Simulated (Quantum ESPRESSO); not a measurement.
# Geometry relaxation of NaCl (part 1 of 2)

The run: geometry relaxation of NaCl (2 atoms in the cell). Method and program: Kohn-Sham DFT of a periodic cell, PBE, SSSP 1.3 efficiency PBE, no spin polarisation (Quantum ESPRESSO 7.5).

The structure derives from a Materials Project entry.

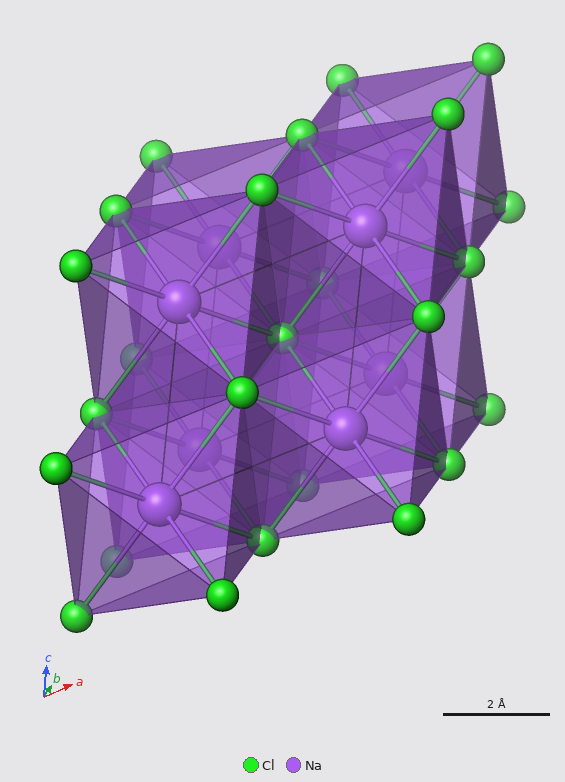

Fig. 1: The structure as given in the input (polyhedral view of the reduced cell, seen slightly off an axis; polyhedra are completed across the faces of the cell). An atom can appear more than once, as a periodic image.

### Input file
```
&CONTROL
  calculation = 'relax'
  prefix = 'pwscf'
  outdir = './tmp'
  pseudo_dir = './pseudo'
  tprnfor = .true.
  tstress = .true.
  disk_io = 'low'
  nstep = 40
  forc_conv_thr = 0.0004
  etot_conv_thr = 1d-05
/
&SYSTEM
  ibrav = 0
  nat = 2
  ntyp = 2
  ecutwfc = 55
  ecutrho = 440
  nbnd = 14
  occupations = 'smearing'
  smearing = 'fd'
  degauss = 0.00367493
/
&ELECTRONS
  conv_thr = 4d-10
  electron_maxstep = 120
  mixing_beta = 0.5
/
&IONS
  ion_dynamics = 'bfgs'
/
ATOMIC_SPECIES
Cl    35.4500 cl_pbe_v1.4.uspp.F.UPF
Na    22.9898 na_pbe_v1.5.uspp.F.UPF
CELL_PARAMETERS angstrom
   0.0279406322    2.7940632177    2.7940632177
   2.7940632177    0.0279406322    2.7940632177
   2.8220038499    2.8220038499    0.0000000000
ATOMIC_POSITIONS angstrom
Cl     2.8220038499    2.8220038499    2.7940632177
Na     0.0000000000    0.0000000000    0.0000000000
K_POINTS automatic
8 8 8 0 0 0
```

Hardware: 1 thread of Arm Neoverse V1, 24 GiB of memory available, shared host.

Launched with:
```bash
OMP_NUM_THREADS=1 pw.x -in pw.in > pw.out
```

### The program's output
```
This program is part of the open-source Quantum ESPRESSO suite
     for quantum simulation of materials; please cite
         "P. Giannozzi et al., J. Phys.:Condens. Matter 21 395502 (2009);
         "P. Giannozzi et al., J. Phys.:Condens. Matter 29 465901 (2017);
         "P. Giannozzi et al., J. Chem. Phys. 152 154105 (2020);
          URL
     in publications or presentations arising from this work. More details at

     Message from routine setup:
     using ibrav=0 with symmetry is DISCOURAGED, use correct ibrav instead

     G-vector sticks info
     --------------------
     sticks:   dense  smooth     PW     G-vecs:    dense   smooth      PW
     Sum        1671     843    253                45835    16261    2729

     Using Slab Decomposition

     bravais-lattice index     =            0
     lattice parameter (alat)  =       7.4673  a.u.
     unit-cell volume          =     294.3688 (a.u.)^3
     number of atoms/cell      =            2
     number of atomic types    =            2
     number of electrons       =        16.00
     number of Kohn-Sham states=           14
     kinetic-energy cutoff     =      55.0000  Ry
     charge density cutoff     =     440.0000  Ry
     scf convergence threshold =      4.0E-10
     mixing beta               =       0.5000
     number of iterations used =            8  plain     mixing
     energy convergence thresh.=      1.0E-05
     force convergence thresh. =      4.0E-04
     Exchange-correlation=  SLA  PW   PBX  PBC
                           (   1   4   3   4   0   0   0)
     nstep                     =           40

     celldm(1)=   7.467254  celldm(2)=   0.000000  celldm(3)=   0.000000
     celldm(4)=   0.000000  celldm(5)=   0.000000  celldm(6)=   0.000000

     crystal axes: (cart. coord. in units of alat)
               a(1) = (   0.007071   0.707089   0.707089 )
               a(2) = (   0.707089   0.007071   0.707089 )
               a(3) = (   0.714160   0.714160   0.000000 )

     reciprocal axes: (cart. coord. in units 2 pi/alat)
               b(1) = ( -0.714267  0.714267  0.707124 )
               b(2) = (  0.714267 -0.714267  0.707124 )
               b(3) = (  0.700123  0.700123 -0.707124 )

     PseudoPot. # 1 for Cl read from file:
     cl_pbe_v1.4.uspp.F.UPF
     Pseudo is Ultrasoft + core correction, Zval =  7.0
     Generated by new atomic code, or converted to UPF format
     Using radial grid of  909 points,  6 beta functions with:
                l(1) =   0
                l(2) =   0
                l(3) =   1
                l(4) =   1
                l(5) =   2
                l(6) =   2
     Q(r) pseudized with  8 coefficients,  rinner =    1.300   1.300   1.300
                                                       1.300   1.300

     PseudoPot. # 2 for Na read from file:
     na_pbe_v1.5.uspp.F.UPF
     Pseudo is Ultrasoft, Zval =  9.0
     Generated by new atomic code, or converted to UPF format
     Using radial grid of  819 points,  5 beta functions with:
                l(1) =   0
                l(2) =   0
                l(3) =   1
                l(4) =   1
                l(5) =   2
     Q(r) pseudized with  8 coefficients,  rinner =    1.250   1.250   1.250
                                                       1.250   1.250

     atomic species   valence    mass     pseudopotential
     Cl                7.00    35.45000     Cl( 1.00)
     Na                9.00    22.98980     Na( 1.00)

      8 Sym. Ops., with inversion, found

   Cartesian axes

     site n.     atom                  positions (alat units)
         1        Cl     tau(   1) = (   0.7141600   0.7141600   0.7070891  )
         2        Na     tau(   2) = (   0.0000000   0.0000000   0.0000000  )

     number of k points=    95  Fermi-Dirac smearing, width (Ry)=  0.0037
                       cart. coord. in units 2pi/alat
        k(    1) = (   0.0000000   0.0000000   0.0000000), wk =   0.0039062
        k(    2) = (   0.0875154   0.0875154  -0.0883906), wk =   0.0156250
        k(    3) = (   0.1750308   0.1750308  -0.1767811), wk =   0.0156250
        k(    4) = (   0.2625462   0.2625462  -0.2651717), wk =   0.0156250
        k(    5) = (  -0.3500616  -0.3500616   0.3535622), wk =   0.0078125
        k(    6) = (   0.0892834  -0.0892834   0.0883906), wk =   0.0156250
        k(    7) = (   0.1767988  -0.0017680   0.0000000), wk =   0.0156250
        k(    8) = (   0.2643142   0.0857474  -0.0883906), wk =   0.0312500
        k(    9) = (   0.3518296   0.1732628  -0.1767811), wk =   0.0312500
        k(   10) = (  -0.2607782  -0.4393450   0.4419528), wk =   0.0312500
        k(   11) = (  -0.1732628  -0.3518296   0.3535622), wk =   0.0312500
        k(   12) = (  -0.0857474  -0.2643142   0.2651717), wk =   0.0312500
        k(   13) = (   0.0017680  -0.1767988   0.1767811), wk =   0.0312500
        k(   14) = (   0.1785668  -0.1785668   0.1767811), wk =   0.0156250
        k(   15) = (   0.2660822  -0.0910514   0.0883906), wk =   0.0312500
        k(   16) = (   0.3535976  -0.0035360   0.0000000), wk =   0.0156250
        k(   17) = (   0.4411130   0.0839794  -0.0883906), wk =   0.0312500
        k(   18) = (  -0.1714948  -0.5286284   0.5303433), wk =   0.0312500
        k(   19) = (  -0.0839794  -0.4411130   0.4419528), wk =   0.0312500
        k(   20) = (   0.0035360  -0.3535976   0.3535622), wk =   0.0312500
        k(   21) = (   0.0910514  -0.2660822   0.2651717), wk =   0.0312500
        k(   22) = (   0.2678502  -0.2678502   0.2651717), wk =   0.0156250
        k(   23) = (   0.3553656  -0.1803348   0.1767811), wk =   0.0312500
        k(   24) = (   0.4428810  -0.0928194   0.0883906), wk =   0.0312500
        k(   25) = (   0.5303964  -0.0053040   0.0000000), wk =   0.0156250
        k(   26) = (  -0.0822114  -0.6179118   0.6187339), wk =   0.0312500
        k(   27) = (   0.0053040  -0.5303964   0.5303433), wk =   0.0312500
        k(   28) = (   0.0928194  -0.4428810   0.4419528), wk =   0.0312500
        k(   29) = (   0.1803348  -0.3553656   0.3535622), wk =   0.0312500
        k(   30) = (  -0.3571336   0.3571336  -0.3535622), wk =   0.0078125
        k(   31) = (  -0.2696182   0.4446490  -0.4419528), wk =   0.0312500
        k(   32) = (  -0.1821028   0.5321644  -0.5303433), wk =   0.0312500
        k(   33) = (  -0.0945874   0.6196798  -0.6187339), wk =   0.0312500
        k(   34) = (  -0.7071952   0.0070720   0.0000000), wk =   0.0078125
        k(   35) = (   0.0000000   0.0000000   0.1767811), wk =   0.0078125
        k(   36) = (   0.1750308   0.1750308   0.0000000), wk =   0.0078125
        k(   37) = (   0.2625462   0.2625462  -0.0883906), wk =   0.0156250
        k(   38) = (  -0.3500616  -0.3500616   0.5303433), wk =   0.0156250
        k(   39) = (  -0.2625462  -0.2625462   0.4419528), wk =   0.0156250
        k(   40) = (  -0.1750308  -0.1750308   0.3535622), wk =   0.0156250
        k(   41) = (  -0.0875154  -0.0875154   0.2651717), wk =   0.0156250
        k(   42) = (   0.0892834  -0.0892834   0.2651717), wk =   0.0156250
        k(   43) = (   0.3518296   0.1732628   0.0000000), wk =   0.0156250
        k(   44) = (  -0.2607782  -0.4393450   0.6187339), wk =   0.0312500
        k(   45) = (  -0.1732628  -0.3518296   0.5303433), wk =   0.0312500
        k(   46) = (  -0.0857474  -0.2643142   0.4419528), wk =   0.0312500
        k(   47) = (   0.0017680  -0.1767988   0.3535622), wk =   0.0312500
        k(   48) = (   0.1785668  -0.1785668   0.3535622), wk =   0.0156250
        k(   49) = (   0.3535976  -0.0035360   0.1767811), wk =   0.0312500
        k(   50) = (  -0.1714948  -0.5286284   0.7071245), wk =   0.0156250
        k(   51) = (  -0.0839794  -0.4411130   0.6187339), wk =   0.0312500
        k(   52) = (   0.0035360  -0.3535976   0.5303433), wk =   0.0312500
        k(   53) = (   0.0910514  -0.2660822   0.4419528), wk =   0.0312500
        k(   54) = (  -0.4464170   0.4464170  -0.2651717), wk =   0.0156250
        k(   55) = (  -0.2713861   0.6214478  -0.4419528), wk =   0.0312500
        k(   56) = (  -0.1838707   0.7089632  -0.5303433), wk =   0.0312500
        k(   57) = (  -0.7089632   0.1838707   0.0000000), wk =   0.0156250
        k(   58) = (  -0.6214478   0.2713861  -0.0883906), wk =   0.0312500
        k(   59) = (  -0.5339324   0.3589016  -0.1767811), wk =   0.0312500
        k(   60) = (  -0.3571336   0.3571336  -0.1767811), wk =   0.0156250
        k(   61) = (  -0.1821028   0.5321644  -0.3535622), wk =   0.0156250
        k(   62) = (  -0.0945874   0.6196798  -0.4419528), wk =   0.0312500
        k(   63) = (  -0.7071952   0.0070720   0.1767811), wk =   0.0156250
        k(   64) = (  -0.5321644   0.1821028   0.0000000), wk =   0.0156250
        k(   65) = (  -0.4446490   0.2696182  -0.0883906), wk =   0.0312500
        k(   66) = (  -0.2678502   0.2678502  -0.0883906), wk =   0.0156250
        k(   67) = (  -0.0053040   0.5303964  -0.3535622), wk =   0.0312500
        k(   68) = (  -0.6179118  -0.0822114   0.2651717), wk =   0.0312500
        k(   69) = (  -0.3553656   0.1803348   0.0000000), wk =   0.0156250
        k(   70) = (  -0.1785668   0.1785668   0.0000000), wk =   0.0078125
        k(   71) = (   0.0839794   0.4411130  -0.2651717), wk =   0.0312500
        k(   72) = (  -0.5286284  -0.1714948   0.3535622), wk =   0.0156250
        k(   73) = (   0.0000000   0.0000000   0.3535622), wk =   0.0078125
        k(   74) = (  -0.3500616  -0.3500616   0.7071245), wk =   0.0078125
        k(   75) = (  -0.2625462  -0.2625462   0.6187339), wk =   0.0156250
        k(   76) = (  -0.1750308  -0.1750308   0.5303433), wk =   0.0156250
        k(   77) = (  -0.0875154  -0.0875154   0.4419528), wk =   0.0156250
        k(   78) = (   0.0892834  -0.0892834   0.4419528), wk =   0.0156250
        k(   79) = (  -0.1732628  -0.3518296   0.7071245), wk =   0.0156250
        k(   80) = (  -0.0857474  -0.2643142   0.6187339), wk =   0.0312500
        k(   81) = (   0.0017680  -0.1767988   0.5303433), wk =   0.0312500
        k(   82) = (  -0.5357003   0.5357003  -0.1767811), wk =   0.0156250
        k(   83) = (  -0.7107312   0.3606695   0.0000000), wk =   0.0156250
        k(   84) = (  -0.6232158   0.4481849  -0.0883906), wk =   0.0312500
        k(   85) = (  -0.4464170   0.4464170  -0.0883906), wk =   0.0156250
        k(   86) = (  -0.5339324   0.3589016   0.0000000), wk =   0.0156250
        k(   87) = (  -0.3571336   0.3571336   0.0000000), wk =   0.0078125
        k(   88) = (  -0.7071952   0.0070720   0.3535622), wk =   0.0078125
        k(   89) = (   0.0000000  -0.0000000   0.5303433), wk =   0.0078125
        k(   90) = (  -0.1750308  -0.1750308   0.7071245), wk =   0.0078125
        k(   91) = (  -0.0875154  -0.0875154   0.6187339), wk =   0.0156250
        k(   92) = (  -0.6249837   0.6249837  -0.0883906), wk =   0.0156250
        k(   93) = (  -0.7124991   0.5374683   0.0000000), wk =   0.0156250
        k(   94) = (  -0.5357003   0.5357003   0.0000000), wk =   0.0078125
        k(   95) = (   0.0000000   0.0000000  -0.7071245), wk =   0.0039062

     Dense  grid:    45835 G-vectors     FFT dimensions: (  50,  50,  54)

     Smooth grid:    16261 G-vectors     FFT dimensions: (  36,  36,  36)

     Initial potential from superposition of free atoms

     starting charge      15.9937, renormalised to      16.0000

     negative rho (up, down):  1.466E-02 0.000E+00
     Starting wfcs are    9 randomized atomic wfcs +    5 random wfcs

     Self-consistent Calculation

     iteration #  1     ecut=    55.00 Ry     beta= 0.50
     Davidson diagonalization with overlap
     ethr =  1.00E-02,  avg # of iterations =  7.9

     Threshold (ethr) on eigenvalues was too large:
     Diagonalizing with lowered threshold

     Davidson diagonalization with overlap
     ethr =  3.15E-04,  avg # of iterations =  2.6

     negative rho (up, down):  1.496E-02 0.000E+00

     total energy              =    -128.89297720 Ry
     estimated scf accuracy    <       0.04876533 Ry

     iteration #  2     ecut=    55.00 Ry     beta= 0.50
     Davidson diagonalization with overlap
     ethr =  3.05E-04,  avg # of iterations =  2.1

     negative rho (up, down):  1.462E-02 0.000E+00

     total energy              =    -128.90257799 Ry
     estimated scf accuracy    <       0.00222496 Ry

     iteration #  3     ecut=    55.00 Ry     beta= 0.50
     Davidson diagonalization with overlap
     ethr =  1.39E-05,  avg # of iterations =  5.5

     negative rho (up, down):  1.428E-02 0.000E+00

     total energy              =    -128.90292590 Ry
     estimated scf accuracy    <       0.00054993 Ry

     iteration #  4     ecut=    55.00 Ry     beta= 0.50
     Davidson diagonalization with overlap
     ethr =  3.44E-06,  avg # of iterations =  2.8

     negative rho (up, down):  1.428E-02 0.000E+00

     total energy              =    -128.90299154 Ry
     estimated scf accuracy    <       0.00000421 Ry

     iteration #  5     ecut=    55.00 Ry     beta= 0.50
     Davidson diagonalization with overlap
     ethr =  2.63E-08,  avg # of iterations =  3.9

     negative rho (up, down):  1.427E-02 0.000E+00

     total energy              =    -128.90299871 Ry
     estimated scf accuracy    <       0.00000044 Ry

     iteration #  6     ecut=    55.00 Ry     beta= 0.50
     Davidson diagonalization with overlap
     ethr =  2.74E-09,  avg # of iterations =  2.0

     negative rho (up, down):  1.427E-02 0.000E+00

     total energy              =    -128.90299976 Ry
     estimated scf accuracy    <       0.00000008 Ry

     iteration #  7     ecut=    55.00 Ry     beta= 0.50
     Davidson diagonalization with overlap
     ethr =  4.77E-10,  avg # of iterations =  2.0

     negative rho (up, down):  1.427E-02 0.000E+00

     total energy              =    -128.90299998 Ry
     estimated scf accuracy    <          3.3E-09 Ry

     iteration #  8     ecut=    55.00 Ry     beta= 0.50
     Davidson diagonalization with overlap
     ethr =  2.05E-11,  avg # of iterations =  2.2

     negative rho (up, down):  1.427E-02 0.000E+00

     total energy              =    -128.90300004 Ry
     estimated scf accuracy    <          7.9E-10 Ry

     iteration #  9     ecut=    55.00 Ry     beta= 0.50
     Davidson diagonalization with overlap
     ethr =  4.92E-12,  avg # of iterations =  2.0

     negative rho (up, down):  1.427E-02 0.000E+00

     End of self-consistent calculation

          k = 0.0000 0.0000 0.0000 (  2037 PWs)   bands (ev):

   -47.6529 -19.5700 -19.5687 -19.5675 -11.5131   1.1738   1.2104   1.2500
     6.4226  12.1390  12.2770  12.4140  14.3798  14.3838

          k = 0.0875 0.0875-0.0884 (  2025 PWs)   bands (ev):

   -47.6528 -19.5729 -19.5704 -19.5685 -11.4637   0.8046   1.1578   1.2070
     6.9272  11.6985  12.4270  12.6047  14.1488  14.1868

          k = 0.1750 0.1750-0.1768 (  2031 PWs)   bands (ev):

   -47.6525 -19.5845 -19.5712 -19.5693 -11.3410   0.0519   1.0621   1.1064
     7.9064  11.2151  12.5487  12.6895  14.3497  14.4750

          k = 0.2625 0.2625-0.2652 (  2032 PWs)   bands (ev):

   -47.6522 -19.5960 -19.5721 -19.5700 -11.2129  -0.5714   0.9709   1.0102
     8.4619  11.5520  12.2951  12.4211  15.6373  15.8164

          k =-0.3501-0.3501 0.3536 (  2036 PWs)   bands (ev):

   -47.6521 -19.6007 -19.5724 -19.5703 -11.1581  -0.8062   0.9342   0.9715
     8.5453  11.9921  12.1658  12.2923  16.4585  17.0142

          k = 0.0893-0.0893 0.0884 (  2032 PWs)   bands (ev):

   -47.6528 -19.5747 -19.5695 -19.5678 -11.4615   0.8481   1.1300   1.1778
     6.9319  11.8240  12.3430  12.5263  14.1211  14.1519

          k = 0.1768-0.0018 0.0000 (  2028 PWs)   bands (ev):

   -47.6528 -19.5739 -19.5701 -19.5696 -11.4471   0.8009   1.1082   1.1118
     7.0961  11.4589  12.6588  12.6635  13.4851  14.5906

          k = 0.2643 0.0857-0.0884 (  2020 PWs)   bands (ev):

   -47.6525 -19.5807 -19.5721 -19.5708 -11.3526   0.2438   0.9968   1.0294
     7.9436  10.9127  12.5062  12.9514  13.5937  14.8950

          k = 0.3518 0.1733-0.1768 (  2019 PWs)   bands (ev):

   -47.6522 -19.5912 -19.5735 -19.5715 -11.2293  -0.3529   0.8744   0.9184
     8.7212  11.0130  11.9280  12.7838  14.7756  16.0031

          k =-0.2608-0.4393 0.4420 (  2029 PWs)   bands (ev):

   -47.6520 -19.5978 -19.5747 -19.5715 -11.1501  -0.6818   0.7591   0.8886
     8.9419  11.4728  11.8817  12.5376  16.1356  17.0579

          k =-0.1733-0.3518 0.3536 (  2032 PWs)   bands (ev):

   -47.6520 -19.5966 -19.5752 -19.5706 -11.1660  -0.6134   0.7327   0.9393
     8.9444  11.4899  11.7899  12.5174  15.4884  17.2197

          k =-0.0857-0.2643 0.2652 (  2024 PWs)   bands (ev):

   -47.6523 -19.5887 -19.5743 -19.5695 -11.2665  -0.1790   0.8187   1.0415
     8.5560  11.0035  12.1387  12.7827  13.9553  15.8204

          k = 0.0018-0.1768 0.1768 (  2026 PWs)   bands (ev):

   -47.6526 -19.5795 -19.5718 -19.5686 -11.3883   0.4227   0.9882   1.1388
     7.6119  11.2559  12.5322  12.8296  13.4862  14.6391

          k = 0.1786-0.1786 0.1768 (  2021 PWs)   bands (ev):

   -47.6525 -19.5866 -19.5705 -19.5686 -11.3331   0.0832   1.0279   1.0694
     7.9047  11.3045  12.4700  12.6093  14.3061  14.4288

          k = 0.2661-0.0911 0.0884 (  2022 PWs)   bands (ev):

   -47.6525 -19.5831 -19.5716 -19.5695 -11.3470   0.2581   0.9818   1.0062
     7.9438  10.9373  12.4261  12.9492  13.5347  14.8880

          k = 0.3536-0.0035 0.0000 (  2025 PWs)   bands (ev):

   -47.6523 -19.5831 -19.5732 -19.5729 -11.2949   0.0997   0.8786   0.8788
     8.4244  10.2950  12.1008  13.6762  13.6813  15.1697

          k = 0.4411 0.0840-0.0884 (  2033 PWs)   bands (ev):
```

Cost: the PBE relaxation behind this (2 atoms in its input) took 55 s of wall time on one thread of Arm Neoverse V1. The machine was shared, so the time is rough.
